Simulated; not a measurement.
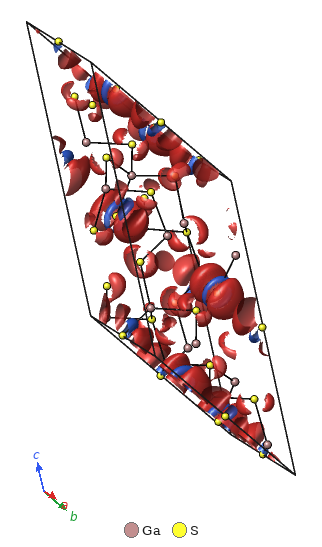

A sulfur vacancy in Ga2S3 (40-site supercell, charge +2 at the neutral defect's positions). Change of density from the neutral defect, for each electron removed, positive where density is lost: red surfaces at +0.003 and blue ones at −0.003 1/Å³, in the supercell (defect at the centre) seen slightly off an axis (the regions close to the nuclei are left out). Cores are masked to 0.8 Å (Ga) and 0.7 Å (S).

Host space group Cc; k mesh 2×2×1, Gaussian smearing of 0.05 eV; spin-polarised; the charge is compensated by a uniform background, with no correction for the cell's size. Periodic copies of the defect are only 9.5 Å apart, so its states may overlap. The defect started at one place with small seeded moments; other sites and spin states weren't tried.

Theory: DFT PBE, scalar-relativistic, plane waves, PAW.

Core electrons are frozen (PAW), so the fields are smoothed inside the atomic spheres.

### Does the defect hold the charge?

The map is the change of the whole density, so it holds the host's screening as well as the carrier: under 10 % of it stands above the even share that like atoms far from the site hold, and under 10 % lies on the two atoms within 2.2 Å of the site, out of 39. The largest shares are on four S atoms 6.4 Å from the site (25 % together), one S atom 5.2 Å from the site (under 10 %) and two S atoms 3.6 Å from the site (10 % together).
- Shares are sums over atomic cells sized by the Bader volumes.
- The moment goes from 0.0 to 1.1 μB.

Timing: 4 timed runs behind this (inputs of 39 to 40 atoms) took 7.5 s to 3 min of wall time each, on 4 threads of Arm Neoverse V2. Launch command: `dft run input.yaml --threads 4 --pin off --max-ram 10240MiB --backend cpu --events-out ev --progress --plain --runs-dir out`. The machines were shared, so the times are rough. The program was a development build.
